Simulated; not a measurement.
**Geometry relaxation of HfOs (part 1 of 2)**

The run: geometry relaxation of HfOs (Pm-3m, 2 atoms in the cell). Method and program: DFT PBEsol, scalar-relativistic, plane waves, PAW, no spin polarisation.

The structure derives from an entry of the Crystallography Open Database. Figures and captions count atoms from 1; the log counts them from 0 in places.

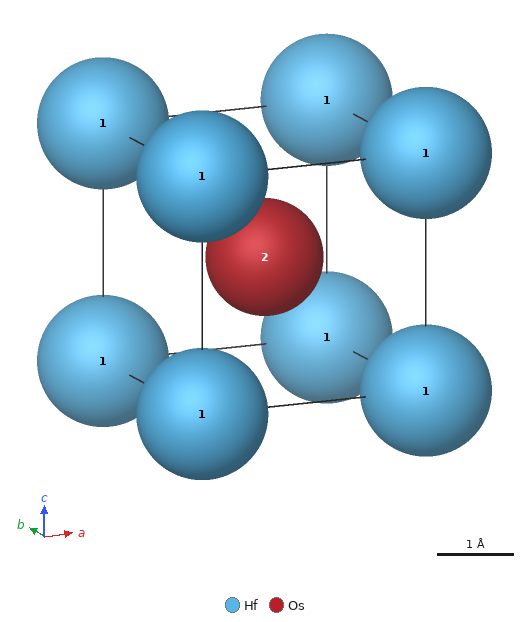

The starting structure (spheres-only view of the cell of the calculation, seen slightly off an axis; atoms are numbered from 1 in the order of the input). An atom can appear more than once, as a periodic image.

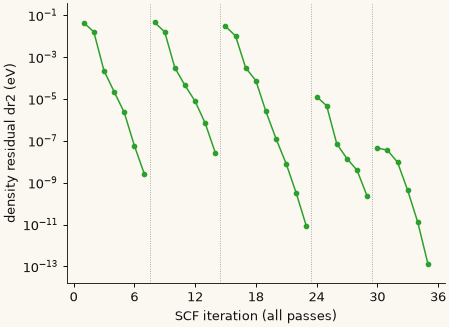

Convergence of the self-consistent field: density residual dr2 against the SCF iteration. The dotted lines part the SCF passes of the relaxation: geometry steps, rejected trials and re-solves on a re-selected basis. The 5 passes take 6 to 9 iterations each, 35 in all.

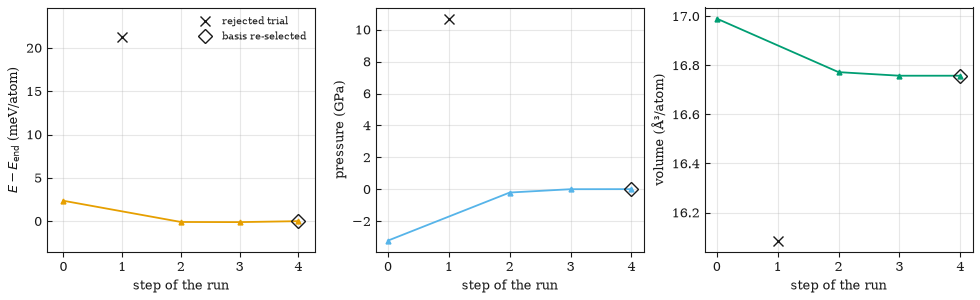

Progress of the relaxation, step by step (the first geometry is step 0 here and step 1 in the log). No atom moves by more than 0.005 Å relative to the cell. Cell: a = b = c 3.239 → 3.224 Å (−0.5 %). Volume −1.4 %. Distances before and after: Hf1–Os2 2.805 → 2.792 Å. The space group stays Pm-3m (No. 221). Over 3 geometry steps the energy falls by 2.5 meV per atom. All forces vanish by symmetry, so only the cell relaxes. Pressure: −3.22 GPa at the start and 0.01 GPa at the end. The line search rejected the trial step at point 1 (counted from 0) and went back. A last SCF at the same geometry on a re-selected plane-wave basis shifts the energy by +0.1 meV per atom. (Atoms are counted from 1 in the order of the input.)

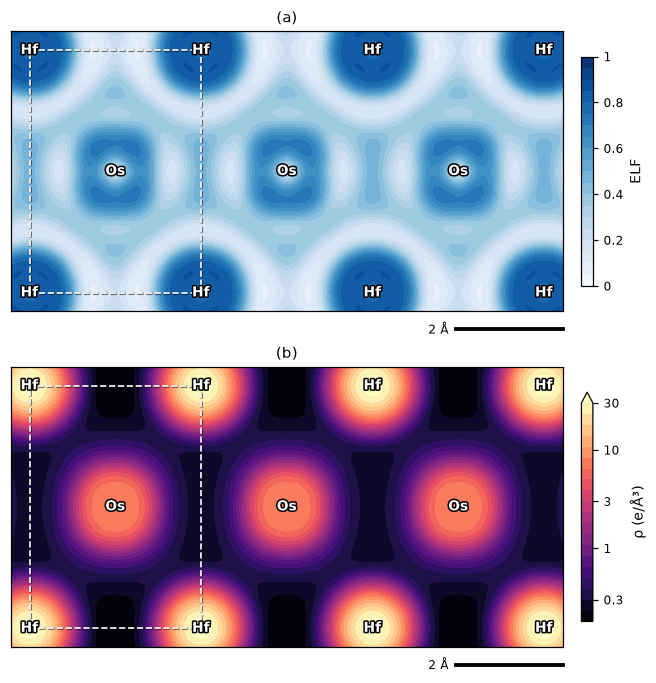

(a) electron localisation function; (b) valence pseudo-density on the (110) plane of the conventional cell. Hf–Os (2.79 Å): ρ is about 0.36 e/Å³ halfway; the ELF is about 0.30 at the midpoint; no localised pair between them. Away from the nuclei the density in this plane falls to 0.18 e/Å³ at its lowest. The strong features right at Hf and Os lie inside the PAW spheres (semicore, d or f shells) and say nothing about bonding. In a PAW calculation such maps are meaningful between the atoms, not at the nuclei.

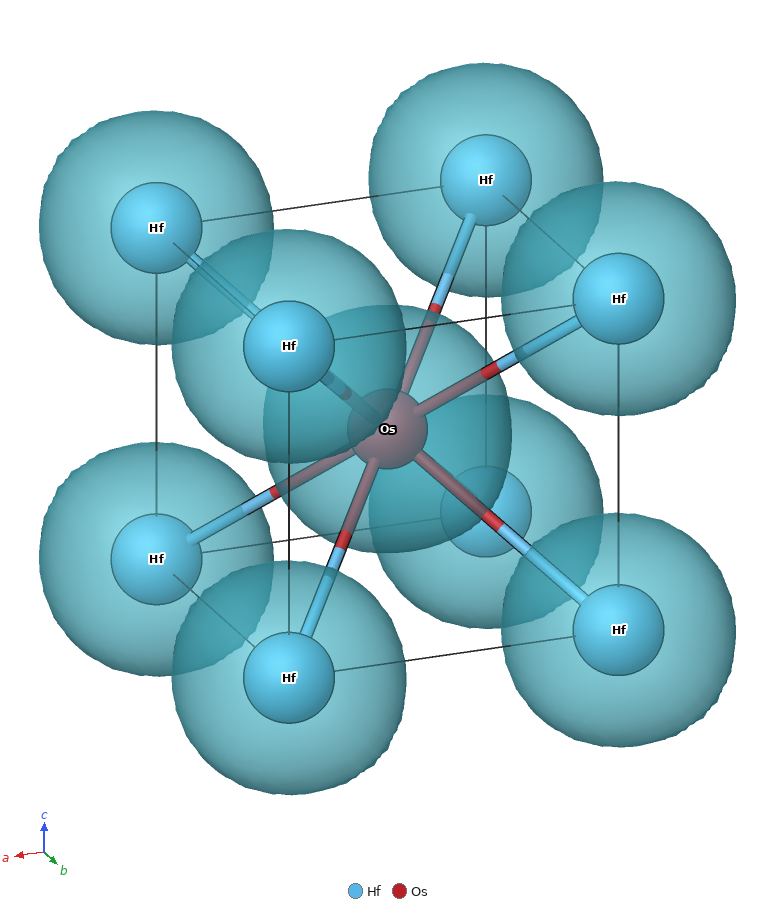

Isosurface of the valence charge density (pseudo) at 0.5 e/Å³ (cyan), seen at an oblique angle. Sticks mark near contacts. The outline is the cell set on symmetry axes. At this value the density breaks into separate islands; it holds about 85 % of the electrons treated as valence (semicore included). It is pinched off along the Hf–Os (2.79 Å) contacts. On the grid the lowest density along these lines, outside the cores, is 0.35 e/Å³ (Hf–Os, 2.79 Å).

The input and output of the run follow.

The input
```yaml
crystal:
  lattice:
    - [3.239, 0.0, 0.0]
    - [0.0, 3.239, 0.0]
    - [0.0, 0.0, 3.239]
  atoms:
    - { symbol: Hf, position: [0.0, 0.0, 0.0] }
    - { symbol: Os, position: [0.5, 0.5, 0.5] }
basis:
  ecutwfc: 420
kpoints:
  mp_grid: { grid: [14, 14, 14] }
hamiltonian:
  xc: pbesol
scf:
  occupations: { method: gaussian, width: 0.1 }
output:
  forces: true
  stress: true
  eigenvalues: true
  write_density: true
  write_potential: true
  elf: true
  volumetric_format: npy
relax:
  adjacent_minimum: "off"
  f_tol: 0.005
  max_steps: 80
  cell: { stress_tol: 0.05 }
```

Run as:
```bash
dft run input.yaml --threads 1 --pin off --max-ram 2560MiB --backend cpu --events-out ev --progress --plain --runs-dir out
```

The program's output
```
Engine: dft, aarch64-unknown-linux-gnu
Pseudopotentials: kind: paw
Pseudopotential: Hf, paw, valence charge 26, recommended cutoff 420 eV (normal), Hf.paw
Pseudopotential: Os, paw, valence charge 16, recommended cutoff 420 eV (normal), Os.paw
Functional definition: PBEsol
  exchange = pbesol_x
  correlation = pbesol_c
Crystal: 2 atoms, lattice volume = 33.981 Å³
Basis set: ecut = 420 eV, 691 PW (Γ), exchange–correlation on 48×48×48 points (8 copies of the dense FFT grid, shifted against one another)
Bands: 26, of which v1, the nominal top of the filled ones, is band 21 counted from 1 (20 counted from 0)
Symmetry: 48 space group operations
Space group: Pm-3m (ITA 221), of the structure as read, at distance tolerance 3.2e-5 Å
k-points: 120 of 2744
Non-local potential: Hf, projectors of the file, l = 0: 3, l = 1: 2, l = 2: 2, l = 3: 3
Non-local potential: Os, projectors of the file, l = 0: 3, l = 1: 2, l = 2: 2, l = 3: 1
PAW form: soft (Blöchl's): semilocal exchange-correlation on the pseudo side does not see the compensation charge
PAW frozen core: Hf, regenerated for the run's functional, and the local potential with it (the file was generated under x = pbe(κ = 0.804, μ = 0.2195149727645171), c = pbe(β = 0.06672455060314922))
PAW frozen core: Os, regenerated for the run's functional, and the local potential with it (the file was generated under x = pbe(κ = 0.804, μ = 0.2195149727645171), c = pbe(β = 0.06672455060314922))
PAW one-centre angular grid: Hf, 590 points (default); XC on 64 Gauss nodes
PAW one-centre angular grid: Os, 590 points (default); XC on 64 Gauss nodes
Initial density: superposition of atomic densities (neutral atoms: chi_scale 0, normalization atom), corrected by the library's trained network
Initial wavefunctions: pseudopotential atomic-orbital guess
Functional: x = pbesol(κ = 0.804, μ = 0.12345679012345678), c = pbesol(β = 0.046)
SCF iter   1: F=—  HF=-26850.384262 eV  |F-HF|=—  |Δ(HF+E_count)|=         —  Δρ=8.10e-3  dr2=4.50e-2  ethr=1.77e-3  ⟨swp⟩=4.7  Hψ=11195  notcnv=0
preconditioner: auto → Kerker (q_TF=auto, 2.826 Å⁻¹)  [metal: Δε(μ)=0.088 eV  Ē_g=15.131 eV  σ=0.100 eV  W_gap=0.47  n_scr=18 (ndim 8)  ℏωp=36.0 eV  f_vac=0.000  D(μ)=0.19/eV (n_scr^D=0)]
SCF iter   2: F=—  HF=-26850.379919 eV  |F-HF|=—  |Δ(HF+E_count)|=   4.34e-3  Δρ=4.69e-3  dr2=1.59e-2  ethr=1.07e-4  ⟨swp⟩=1.0  Hψ=4080  notcnv=0
SCF iter   3: F=—  HF=-26850.377432 eV  |F-HF|=—  |Δ(HF+E_count)|=   2.49e-3  Δρ=7.01e-4  dr2=2.28e-4  ethr=3.80e-5  ⟨swp⟩=2.0  Hψ=3420  notcnv=0  defer=7
SCF iter   4: F=—  HF=-26850.377424 eV  |F-HF|=—  |Δ(HF+E_count)|=   8.17e-6  Δρ=3.52e-4  dr2=2.26e-5  ethr=5.43e-7  ⟨swp⟩=2.0  Hψ=5409  notcnv=0  defer=7
SCF iter   5: F=—  HF=-26850.377370 eV  |F-HF|=—  |Δ(HF+E_count)|=   5.43e-5  Δρ=1.08e-4  dr2=2.31e-6  ethr=5.38e-8  ⟨swp⟩=3.0  Hψ=5862  notcnv=0  defer=7
SCF iter   6: F=—  HF=-26850.377353 eV  |F-HF|=—  |Δ(HF+E_count)|=   1.63e-5  Δρ=1.57e-5  dr2=5.95e-8  ethr=2.38e-10  ⟨swp⟩=9.5  Hψ=23084  notcnv=0
SCF iter   7: F=-26850.377353 eV  HF=-26850.377353 eV  |F-HF|=5.88e-9  |Δ(HF+E_count)|=   1.82e-7  Δρ=3.85e-6  dr2=2.54e-9  ethr=1.42e-10  ⟨swp⟩=8.7  Hψ=18926  notcnv=0
SCF 1 converged in 7 iterations: F = -26850.377353 eV  dr2 = 2.54e-9
  greatest PAW one-centre occupation: 1.000 electrons in one spin orbital (limit 2), on the Os atom at site 1 (counted from 0), in its partial waves of l = 0
relax step   1: F+E_penalty+E_count = -26850.37735306 eV  Δ(F+E_penalty+E_count) = +0.000e0 eV  max|allowed force component| = 9.729e-29 eV/Å  Δτ_max = 0.0000 Å  P = -3.217 GPa  Ω = 33.981 Å³  (7 SCF iters, dr2 threshold 1.00e-7 eV, accepted)
Crystal: 2 atoms, lattice volume = 32.172 Å³
Basis set: ecut = 420 eV, 619 PW (Γ), exchange–correlation on 48×48×48 points (8 copies of the dense FFT grid, shifted against one another)
Initial density: handed on by an earlier stage of this run
Initial wavefunctions: those handed on with the density
iter 1 solved again at ethr=1.09e-4 eV; its pass at ethr=3.10e-3 eV (dr2=4.57e-2 eV) is discarded
SCF iter   1: F=—  HF=-26850.347210 eV  |F-HF|=—  |Δ(HF+E_count)|=         —  Δρ=8.55e-3  dr2=4.56e-2  ethr=1.09e-4  ⟨swp⟩=1.0  Hψ=14704  notcnv=0
preconditioner: auto → Kerker (q_TF=auto, 2.852 Å⁻¹)  [metal: Δε(μ)=0.084 eV  Ē_g=15.301 eV  σ=0.100 eV  W_gap=0.43  n_scr=18 (ndim 8)  ℏωp=37.0 eV  f_vac=0.000  D(μ)=0.24/eV (n_scr^D=0)]
SCF iter   2: F=—  HF=-26850.342488 eV  |F-HF|=—  |Δ(HF+E_count)|=   4.72e-3  Δρ=4.97e-3  dr2=1.61e-2  ethr=1.09e-4  ⟨swp⟩=1.0  Hψ=3120  notcnv=0
SCF iter   3: F=—  HF=-26850.339709 eV  |F-HF|=—  |Δ(HF+E_count)|=   2.78e-3  Δρ=8.00e-4  dr2=3.12e-4  ethr=3.83e-5  ⟨swp⟩=1.9  Hψ=3399  notcnv=0
SCF iter   4: F=—  HF=-26850.339633 eV  |F-HF|=—  |Δ(HF+E_count)|=   7.59e-5  Δρ=4.78e-4  dr2=4.49e-5  ethr=7.42e-7  ⟨swp⟩=2.0  Hψ=5484  notcnv=0
SCF iter   5: F=—  HF=-26850.339576 eV  |F-HF|=—  |Δ(HF+E_count)|=   5.73e-5  Δρ=1.96e-4  dr2=7.88e-6  ethr=1.07e-7  ⟨swp⟩=2.4  Hψ=4726  notcnv=0
SCF iter   6: F=—  HF=-26850.339575 eV  |F-HF|=—  |Δ(HF+E_count)|=   9.00e-7  Δρ=4.99e-5  dr2=6.97e-7  ethr=1.88e-8  ⟨swp⟩=2.1  Hψ=4452  notcnv=0
SCF iter   7: F=-26850.339574 eV  HF=-26850.339574 eV  |F-HF|=3.64e-8  |Δ(HF+E_count)|=   2.19e-7  Δρ=9.32e-6  dr2=2.68e-8  ethr=4.76e-10  ⟨swp⟩=9.2  Hψ=20920  notcnv=0
SCF 2 converged in 7 iterations: F = -26850.339574 eV  dr2 = 2.68e-8
  Residual-converged pass: ⟨swp⟩=1.0  Hψ=3605  notcnv=0  max |occ|·‖R‖ = 7.0e-9 eV (tolerance 1.0e-8 eV)  dr2=2.68e-8  dr2_onsite=3.00e-8  max |Δocc| = 2.2e-10
relax step   2: F+E_penalty+E_count = -26850.33957440 eV  Δ(F+E_penalty+E_count) = +3.778e-2 eV  max|allowed force component| = 3.550e-30 eV/Å  Δτ_max = 0.0000 Å  P = +10.692 GPa  Ω = 32.172 Å³  energy of the carried Pulay correction = +8.348e-4 eV  (7 SCF iters, dr2 threshold 2.00e-7 eV, rejected (line search))
Crystal: 2 atoms, lattice volume = 33.545 Å³
iter 1 solved again at ethr=6.54e-5 eV; its pass at ethr=3.10e-3 eV (dr2=2.75e-2 eV) is discarded
```

A run of the PBEsol cell relaxation behind this (2 atoms in its input) needed 36 s of wall time on one thread of Arm Neoverse V1, with a peak memory of 0.4 GiB. The host was shared, and the program was a development build.
